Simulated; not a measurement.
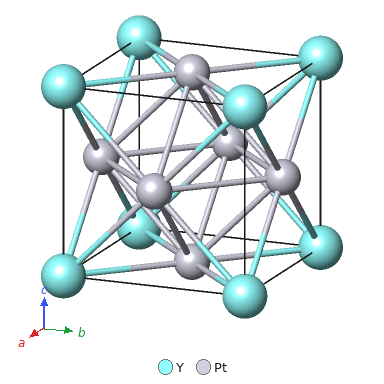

System: YPt₃, space group Pm-3m (No. 221). The picture shows the cell.

Starting cell:
```xyz
4
Lattice="4.0619 0.0000 0.0000 0.0000 4.0619 0.0000 0.0000 0.0000 4.0619" Properties=species:S:1:pos:R:3 pbc="T T T"
Y     0.0000    0.0000    0.0000
Pt    0.0000    2.0309    2.0309
Pt    2.0309    0.0000    2.0309
Pt    2.0309    2.0309    0.0000
```

One of the inputs:
```
crystal:
  lattice:
    - [4.0618730068, 0.0, 0.0]
    - [0.0, 4.0618730068, 0.0]
    - [0.0, 0.0, 4.0618730068]
  atoms:
    - { symbol: "Y", position: [0.0, 0.0, 0.0] }
    - { symbol: Pt, position: [0.0, 0.5, 0.5] }
    - { symbol: Pt, position: [0.5, 0.0, 0.5] }
    - { symbol: Pt, position: [0.5, 0.5, 0.0] }
basis:
  ecutwfc: 420
kpoints:
  mp_grid: { grid: [14, 14, 14] }
hamiltonian:
  xc: pbesol
scf:
  occupations: { method: gaussian, width: 0.1 }
output:
  forces: true
  stress: true
  eigenvalues: true
```

Command:
```bash
dft run input.yaml --threads 1 --pin off --max-ram 2560MiB --backend cpu --events-out ev --progress --plain --runs-dir out
```

How it was computed, with an electronic-structure code: energy, stress and cell of a relaxed crystal along a series of strains, atoms and what the cell freedom names relaxed within the symmetry; stress is positive in compression; plane waves with PAW datasets, Γ-centred k mesh; energies extrapolated to zero smearing. Level: PBEsol, no spin polarisation.

```
       setting                          value
   wave cutoff                         420 eV
        k mesh                       14×14×14
   occupations                       Gaussian
smearing width                         0.1 eV
   strain kind                      isotropic
  cell freedom  cell held, all vectors scaled
```

The stress yy equals the stress xx; the stress zz equals the stress xx.

Describe the result: the energy change, volume change and stress xx against strain. The strain takes the values −4.5, −3.0, −1.5, 0.0, 1.5, 3.0, 4.5 %.

The energy rises on both sides of the starting structure, which is therefore a minimum along this path. The energy change is 226 meV/atom at strain −4.5 % and 155 meV/atom at 4.5 %; the lowest computed point is at strain 0.0 % (0 meV/atom), and no other minimum shows. The volume change rises from −12.90 % at strain −4.5 % to 14.12 % at 4.5 %. The stress xx falls from 38.44 GPa at strain −4.5 % to −18.47 GPa at 4.5 %, and changes sign near 0.0 %.

```
strain (%)  energy change (meV/atom)  volume change (%)  stress xx (GPa)
      -4.5                       226             -12.90            38.44
      -3.0                        94              -8.73            22.63
      -1.5                        22              -4.43            10.04
       0.0                         0               0.00             0.08
       1.5                        19               4.57            -7.73
       3.0                        73               9.27           -13.81
       4.5                       155              14.12           -18.47
```

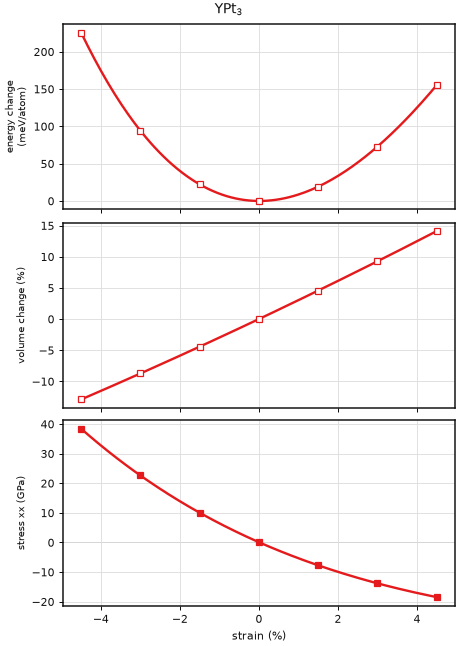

Keep in mind: no spin polarisation, a magnetic state may lie lower.

Time and hardware: 7 timed runs behind this (PBEsol single point; inputs of 4 atoms) needed 3.4 to 12 s of wall time each (median 3.9 s), on one thread of AMD EPYC 9R45 (Zen 5) or Arm Neoverse V2. The hosts were shared, so the times are rough. The program was a development build.
